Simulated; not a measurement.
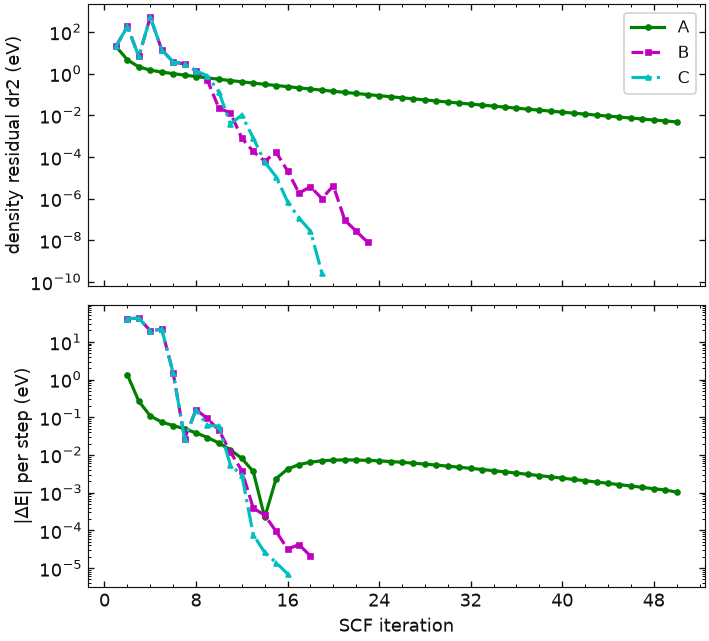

Convergence of one system under several settings.
The run: Ca2NiN2 (I4/mmm, 5 atoms in the cell), by DFT, PBE, PAW, plane waves, scalar-relativistic; cutoff 420 eV, 6×6×7 k-mesh, Gaussian smearing of 0.05 eV, collinear spins.
Iteration limit: 50.

A: linear mixing, beta 0.05, no preconditioner
B: Broyden, beta 0.7, history 4, no preconditioner
C: Broyden, beta 0.7, history 8, no preconditioner

How did each run end?

Answer. Run C converged in 19 iterations. Run B converged in 23 iterations. Run A stopped unconverged after 50 (slow but unfinished convergence).

Which is quickest by iteration count?

Answer. Run C (Broyden, beta 0.7, history 8, no preconditioner), with 19 against 23 for the next.

The converged runs agree in energy within 1 meV per atom.

Time and hardware: 3 timed runs behind this (inputs of 5 atoms; 1 unconverged or failed) lasted 15 to 22 s of wall time each, on 2 threads (processor not recorded). The program was a development build.
